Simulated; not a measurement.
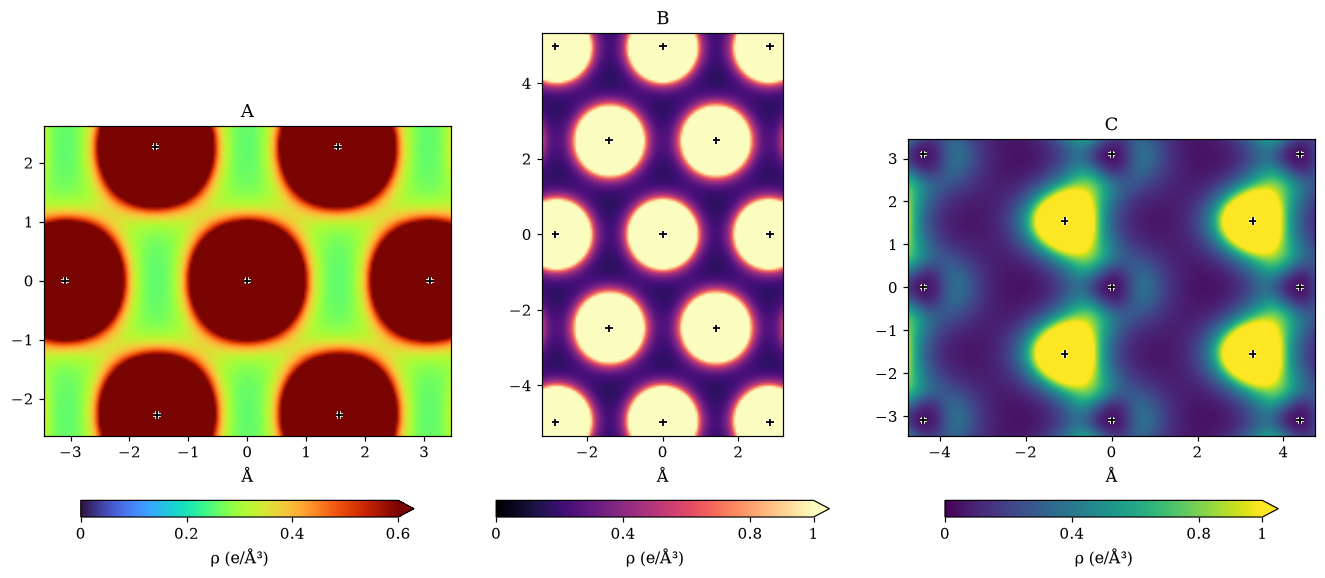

The valence electron density of 3 systems, each on a plane through atoms (crosses mark nuclei in the plane).

Theory: DFT PBE, scalar-relativistic, plane waves, PAW.

System 1: SiC, the (011) plane of the conventional cell. Space group F-43m.

```cif
data_structure
_symmetry_space_group_name_H-M 'P 1'
_symmetry_Int_Tables_number 1
_cell_length_a 4.3797
_cell_length_b 4.3797
_cell_length_c 4.3797
_cell_angle_alpha 90.000
_cell_angle_beta 90.000
_cell_angle_gamma 90.000
_cell_volume 84.01
loop_
_atom_site_label
_atom_site_type_symbol
_atom_site_fract_x
_atom_site_fract_y
_atom_site_fract_z
_atom_site_occupancy
Si1 Si 0.50000 0.50000 0.00000 1
Si2 Si 0.00000 0.50000 0.50000 1
Si3 Si 0.00000 0.00000 0.00000 1
Si4 Si 0.50000 0.00000 0.50000 1
C1 C 0.75000 0.75000 0.25000 1
C2 C 0.25000 0.75000 0.75000 1
C3 C 0.25000 0.25000 0.25000 1
C4 C 0.75000 0.25000 0.75000 1
```

System 2: Mo, the (010) plane of the standardised cell. Space group C2/m; changed on purpose from its base cell (band edges of the strained film's bulk); computed pressure about 7 GPa in this cell; computed without spin polarisation.

```yaml
crystal:
  lattice:
    - [3.09692, 0.00000, -0.00814]
    - [0.00000, 4.37973, 0.00000]
    - [-0.01204, 0.00000, 4.55068]
  atoms:
    - { symbol: Mo, position: [0.00000, 0.00000, 0.00000] }
    - { symbol: Mo, position: [0.50000, 0.00000, 0.50000] }
    - { symbol: Mo, position: [0.50000, 0.50000, 0.00000] }
    - { symbol: Mo, position: [0.00000, 0.50000, 0.50000] }
```

System 3: AgPd, the (011) plane of the conventional cell. Space group P4/mmm; computed without spin polarisation.

Which map belongs to which system?

Answer. Panel A is system 2, Mo: the plane holds Mo. Mo–Mo (2.76 Å): the density is about 0.35 e/Å³ at the midpoint. Panel B is system 3, AgPd: the plane holds Ag and Pd. Pd–Pd (2.84 Å): ρ at the midpoint is about 0.26 e/Å³. Panel C is system 1, SiC: the plane holds Si and C. Si–C (1.90 Å): ρ at the midpoint is about 0.87 e/Å³.

Wall times with 2 atoms in the input: PBE cell relaxation (2 runs), 3.7 to 7.9 s each on 2 to 4 threads; PBE single point, 6.4 s on 4 threads. They ran on various AMD EPYC and Arm Neoverse processors. Launch command of the longest: `dft run input.yaml --threads 2 --pin off --max-ram 5120MiB --backend cpu --events-out ev --progress --plain --runs-dir out`. The times give a sense of scale, and aren't a controlled comparison. The hosts were shared, so the times are rough. The program was a development build.
